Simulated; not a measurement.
Consider Al16P16O (cell with a defect).

Input file:

```
crystal:
  lattice:
    - [3.8616872883, 6.6886385864, 0.0]
    - [3.8616872884, -6.6886385864, 0.0]
    - [0.0, 0.0, -12.6792607023]
  atoms:
    - { symbol: Al, position: [0.1666666667, 0.3333333333, 0.4999565596] }
    - { symbol: Al, position: [0.1666666667, 0.3333333333, 0.9999565596] }
    - { symbol: Al, position: [0.1666666667, 0.8333333333, 0.4999565596] }
    - { symbol: Al, position: [0.1666666667, 0.8333333333, 0.9999565596] }
    - { symbol: Al, position: [0.6666666667, 0.3333333333, 0.4999565596] }
    - { symbol: Al, position: [0.6666666667, 0.3333333333, 0.9999565596] }
    - { symbol: Al, position: [0.6666666667, 0.8333333333, 0.4999565596] }
    - { symbol: Al, position: [0.6666666667, 0.8333333333, 0.9999565596] }
    - { symbol: Al, position: [0.3333333333, 0.6666666667, 0.2499565596] }
    - { symbol: Al, position: [0.3333333333, 0.6666666667, 0.7499565596] }
    - { symbol: Al, position: [0.3333333333, 0.1666666667, 0.2499565596] }
    - { symbol: Al, position: [0.3333333333, 0.1666666667, 0.7499565596] }
    - { symbol: Al, position: [0.8333333333, 0.6666666667, 0.2499565596] }
    - { symbol: Al, position: [0.8333333333, 0.6666666667, 0.7499565596] }
    - { symbol: Al, position: [0.8333333333, 0.1666666667, 0.2499565596] }
    - { symbol: Al, position: [0.8333333333, 0.1666666667, 0.7499565596] }
    - { symbol: P, position: [0.1666666667, 0.3333333333, 0.3125434404] }
    - { symbol: P, position: [0.1666666667, 0.3333333333, 0.8125434404] }
    - { symbol: P, position: [0.1666666667, 0.8333333333, 0.3125434404] }
    - { symbol: P, position: [0.1666666667, 0.8333333333, 0.8125434404] }
    - { symbol: P, position: [0.6666666667, 0.3333333333, 0.3125434404] }
    - { symbol: P, position: [0.6666666667, 0.3333333333, 0.8125434404] }
    - { symbol: P, position: [0.6666666667, 0.8333333333, 0.3125434404] }
    - { symbol: P, position: [0.6666666667, 0.8333333333, 0.8125434404] }
    - { symbol: P, position: [0.3333333333, 0.6666666667, 0.0625434404] }
    - { symbol: P, position: [0.3333333333, 0.6666666667, 0.5625434404] }
    - { symbol: P, position: [0.3333333333, 0.1666666667, 0.0625434404] }
    - { symbol: P, position: [0.3333333333, 0.1666666667, 0.5625434404] }
    - { symbol: P, position: [0.8333333333, 0.6666666667, 0.0625434404] }
    - { symbol: P, position: [0.8333333333, 0.6666666667, 0.5625434404] }
    - { symbol: P, position: [0.8333333333, 0.1666666667, 0.0625434404] }
    - { symbol: P, position: [0.8333333333, 0.1666666667, 0.5625434404] }
    - { symbol: O, position: [-0.0017327837, -0.0026020374, 0.785755832] }
basis:
  ecutwfc: 420
  xc_grid: 2
kpoints:
  mp_grid: { grid: [2, 2, 2], shift: [0.0, 0.0, 0.0] }
hamiltonian:
  xc: pbesol
scf:
  occupations: { method: gaussian, width: 0.02 }
output:
  forces: true
  stress: false
  eigenvalues: true
  write_density: true
  write_potential: true
  elf: true
  volumetric_format: npy
relax:
  adjacent_minimum: "off"
  f_tol: 0.02
  max_steps: 60
```

Run with:

```sh
dft run input.yaml --threads 4 --pin off --max-ram 8192MiB --backend cpu --events-out ev --progress --plain --runs-dir out
```

The fields are those of the relaxed geometry.

The calculation used DFT PBEsol, scalar-relativistic, plane waves, PAW.

**What can the converged valence pseudo-density and electron localisation function tell about the bonding?**

Al–P (2.39 Å): ρ at the midpoint is about 0.5 e/Å³; the ELF peaks at about 0.95 between the atoms, as expected for localised, covalent bonding.

**Metal or insulator at this level of theory?**

It is gapped, with a Kohn–Sham gap of 1.7 eV on the k-point mesh (the band edges may lie off the mesh, which would make the gap smaller).

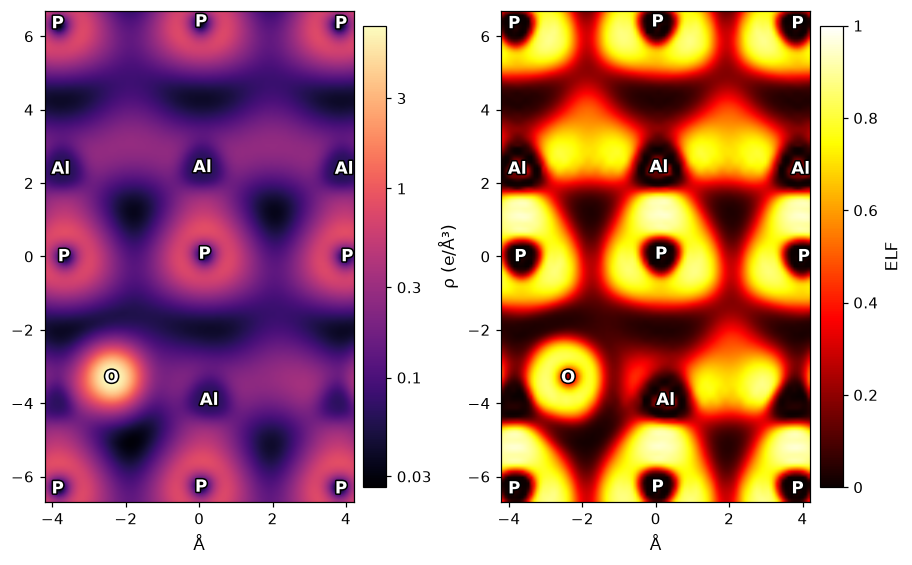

Computed valence pseudo-density and electron localisation function on the (100) plane of the calculation cell, in this order. Atoms just off the plane (Al, 0.3 Å away) can leave unmarked features too.

The density is the valence pseudo-density of a PAW calculation; it isn't the true density close to the nuclei.

Timing: a run of the PBEsol relaxation behind this (33 atoms in its input) needed 2.1 min (wall time) on 4 threads of Intel Xeon Platinum 8488C (Sapphire Rapids), with a peak memory of 2 GiB. The host was shared with other jobs. The program was a development build.
